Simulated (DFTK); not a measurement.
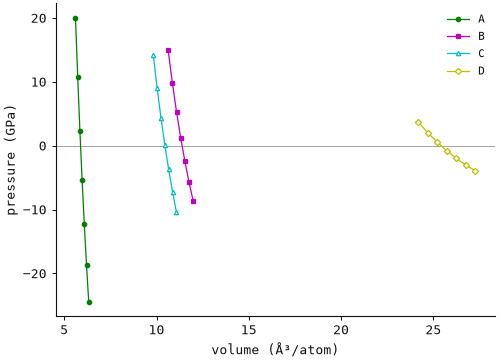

The figure shows the pressure against volume, with one curve for each compound, for AlN, BN, GaN and InP (all in space group P6_3mc (No. 186)). The labels are replaced by letters.

Method: plane-wave DFT, no spin polarisation; energies at scaled volumes of the given cell, shape and fractions fixed, counted from the fit's minimum, third-order Birch-Murnaghan fit (DFTK 0.8.2). Level: PBEsol.

- occupations: Fermi–Dirac
- smearing width: 0.05 eV
- potentials: dojo.nc.sr.pbesol.v0_4_1.standard

### Which letter stands for which compound?

A: BN; B: GaN; C: AlN; D: InP.

Limits of the calculation: the atomic fractions, and in a volume scan the shape, are frozen while scaling, which makes layered, chain and framework solids too stiff.

Timing: 4 timed runs behind this (PBEsol equation of state; inputs of 4 atoms) needed 17 to 57 min of wall time each, on one thread of various AMD EPYC and Intel Xeon processors. Launch command: `julia --threads=1 run.jl`. The hosts were shared with other jobs.
